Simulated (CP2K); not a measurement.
# Be$_{2}$C: 6 runs along one coordinate

System: Be$_{2}$C (Fm-3m, 3 atoms in the cell).
Method: Kohn-Sham DFT of a periodic cell, LDA, GTH-PADE with UZH-TZVP basis, no spin polarisation (CP2K 2026.2).

The 6 runs differ only in the geometry, by an even scaling of the cell at fixed fractional positions. The structure derives from an entry of the Crystallography Open Database.

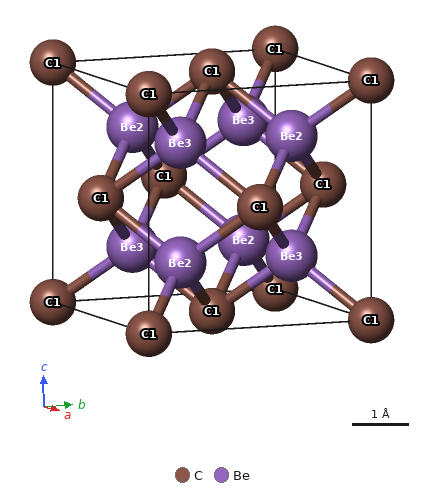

Figure 1. The structure of run 4 (ball-and-stick view of the cell 4 times as large as that of the calculation, set on its symmetry axes, seen slightly off an axis; atoms are numbered from 1 in the order of the input).

**Input of run 4**
```
&GLOBAL
  PROJECT be2c_eos
  RUN_TYPE ENERGY_FORCE
  PRINT_LEVEL LOW
&END GLOBAL
&FORCE_EVAL
  METHOD QS
  STRESS_TENSOR ANALYTICAL
  &DFT
    BASIS_SET_FILE_NAME BASIS_MOLOPT_UZH
    POTENTIAL_FILE_NAME GTH_POTENTIALS
    WFN_RESTART_FILE_NAME previous-RESTART.kp
    &MGRID
      CUTOFF 850
      REL_CUTOFF 60
      NGRIDS 5
    &END MGRID
    &QS
      METHOD GPW
      EPS_DEFAULT 1.0E-9
    &END QS
    &KPOINTS
      SCHEME MONKHORST-PACK 11 11 11
      GAMMA_CENTERED T
      SYMMETRY T
      SYMMETRY_BACKEND SPGLIB
    &END KPOINTS
    &SCF
      SCF_GUESS RESTART
      EPS_SCF 1.0E-6
      MAX_SCF 100
      ADDED_MOS 12
      CHOLESKY OFF
      EPS_EIGVAL 1.0E-7
      &DIAGONALIZATION ON
        ALGORITHM STANDARD
      &END DIAGONALIZATION
      &MIXING ON
        METHOD BROYDEN_MIXING
        ALPHA 0.4
        BETA 1.5
        NBUFFER 8
      &END MIXING
      &SMEAR ON
        METHOD FERMI_DIRAC
        ELECTRONIC_TEMPERATURE [K] 1160.452
      &END SMEAR
    &END SCF
    &XC
      &XC_FUNCTIONAL
        &LDA_X
        &END LDA_X
        &LDA_C_PW
        &END LDA_C_PW
      &END XC_FUNCTIONAL
    &END XC
    &PRINT
      &KPOINTS ON
      &END KPOINTS
      &MULLIKEN ON
      &END MULLIKEN
      &MO ON
        ENERGIES T
        OCCUPATION_NUMBERS T
        &EACH
          QS_SCF 0
        &END EACH
        ADD_LAST NUMERIC
      &END MO
    &END PRINT
  &END DFT
  &SUBSYS
    &CELL
      A 3.0820495916 0.0000000000 0.0000000000
      B 1.5410247958 2.6691332421 0.0000000000
      C 1.5410247958 0.8897110807 2.5164829538
      PERIODIC XYZ
    &END CELL
    &COORD
      SCALED
      C   0.0000000000 0.0000000000 0.0000000000
      Be  0.7500000000 0.7500000000 0.7500000000
      Be  0.2500000000 0.2500000000 0.2500000000
    &END COORD
    &KIND C
      BASIS_SET TZVP-MOLOPT-PBE-GTH-q4
      POTENTIAL GTH-PADE-q4
    &END KIND
    &KIND Be
      BASIS_SET TZVP-MOLOPT-PBE-GTH-q4
      POTENTIAL GTH-PADE-q4
    &END KIND
    &PRINT
      &ATOMIC_COORDINATES ON
      &END ATOMIC_COORDINATES
      &CELL ON
      &END CELL
      &SYMMETRY ON
      &END SYMMETRY
    &END PRINT
  &END SUBSYS
  &PRINT
    &FORCES ON
    &END FORCES
    &STRESS_TENSOR ON
    &END STRESS_TENSOR
  &END PRINT
&END FORCE_EVAL
```

Command:
```bash
OMP_NUM_THREADS=1 cp2k.psmp -i be2c_eos.inp -o be2c_eos.out
```

Run 5 differs from it as follows:
```diff
-      A 3.0820495916 0.0000000000 0.0000000000
-      B 1.5410247958 2.6691332421 0.0000000000
-      C 1.5410247958 0.8897110807 2.5164829538
+      A 3.1020634614 0.0000000000 0.0000000000
+      B 1.5510317308 2.6864657618 0.0000000000
+      C 1.5510317308 0.8954885873 2.5328242101
```

**Results, with one run withheld**

```tsv
run	volume per atom (Å³)	free energy per atom, from the lowest run given (meV)	pressure (GPa)	gap on the mesh (eV)
1	6.359	7.31	9.02	3.38
2	6.495	1.74	4.27	3.34
3	6.630	0.00	−0.07	3.29
4	6.901	6.64	−7.66	3.20
5	7.036	?	?	?
6	7.171	25.07	−13.97	3.11
```

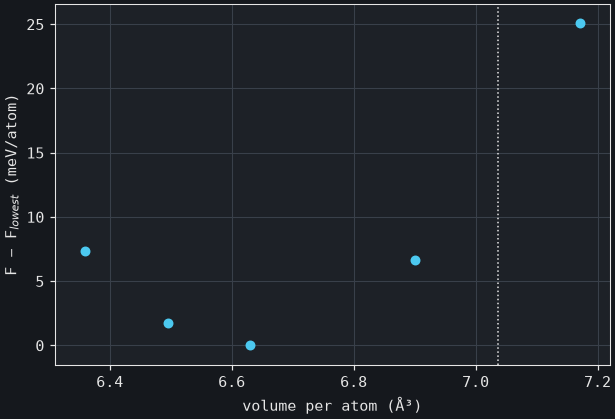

Figure 2. Free energy per atom of the runs given; the dotted line marks run 5.

Fit the runs given and predict run 5.

A cubic polynomial in V^(−2/3) (the Birch–Murnaghan form), fitted to the 5 runs given, misses them by at most 0.01 meV per atom. With x = V^(−2/3) − 0.28135 Å⁻², it reads F = 0.47465 − 476.15 x + 1.1814e+05 x² − 2.0964e+05 x³ (meV per atom). At run 5 it gives 14.50 meV per atom, and the run itself gives 14.51. The slope of the fit gives a pressure −dF/dV of −10.98 GPa there, and the run prints −10.96 GPa. The fit has its minimum at 6.629 Å³ per atom, where V d²F/dV² gives 202 GPa: the bulk modulus at this level, since symmetry fixes the shape and the positions. The gap on the mesh goes, without turning, from 3.38 eV in run 1 to 3.11 eV in run 6; run 5 has 3.16 eV. These are gaps of this functional on this mesh, which can miss the band edges; they aren't the measured gap.

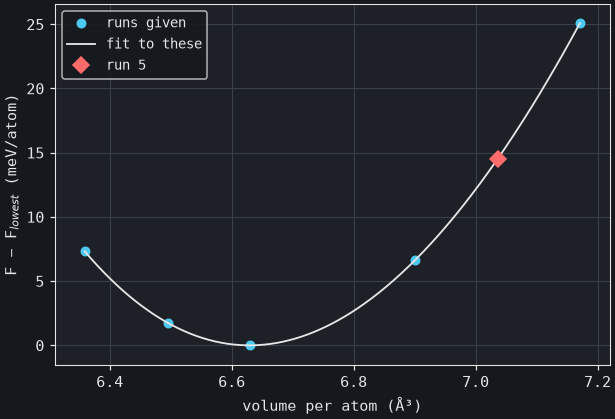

Figure 3. The fit and the withheld run.

**Some lines of the output (run 5)**
```
[...]
  Total energy (extrapolated to T->0):                        -34.74895482673163
 MO| E(Fermi):            0.350817 a.u.          9.546207 eV
 MO| Band gap:            0.278677 a.u.          7.583198 eV
 MO| Band gap:            0.299242 a.u.          8.142797 eV
 MO| Band gap:            0.306529 a.u.          8.341068 eV
 MO| Band gap:            0.296354 a.u.          8.064215 eV
 MO| Band gap:            0.288400 a.u.          7.847774 eV
 MO| Band gap:            0.301592 a.u.          8.206727 eV
 MO| Band gap:            0.307431 a.u.          8.365631 eV
 MO| Band gap:            0.305670 a.u.          8.317700 eV
 MO| Band gap:            0.295783 a.u.          8.048660 eV
 MO| Band gap:            0.280790 a.u.          7.640678 eV
 MO| Band gap:            0.294449 a.u.          8.012352 eV
 MO| Band gap:            0.318027 a.u.          8.653944 eV
```

Cost: 6 timed runs behind this (LDA single point; inputs of 3 atoms) took 37 to 41 s of wall time each (median 39 s), on one thread of Arm Neoverse V1. The hosts were shared with other jobs, which can slow a run.
